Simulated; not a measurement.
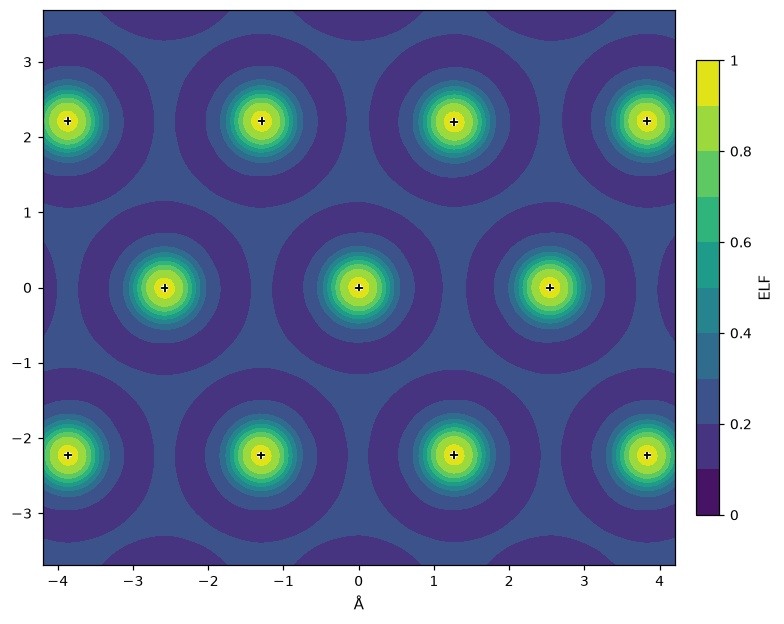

The ELF on a plane through atoms (crosses mark nuclei in the plane).

Computed with DFT PBE, scalar-relativistic, plane waves, PAW.

Candidates:
A. Cu (cell with a defect), a = 7.70 Å, b = 7.70 Å, c = 7.70 Å, α = 60.00°, β = 60.00°, γ = 60.00°. Computed without spin polarisation.
B. BaTiO3, a = 5.73 Å, b = 5.73 Å, c = 7.07 Å, α = 90.00°, β = 90.00°, γ = 120.00°. Space group R3m; computed without spin polarisation.

> Which system is this?

Candidate A: Cu on the (001) plane of the calculation cell, which holds Cu. Cu–Cu (2.54 Å): the ELF is about 0.20 at the midpoint (no localised pair shows between them).

Time and hardware: of two timed runs behind this, the shorter took 61 s of wall time and the longer 2 min, on 1 to 4 threads of Arm Neoverse N1 or Arm Neoverse V2. Shared hosts; development build.
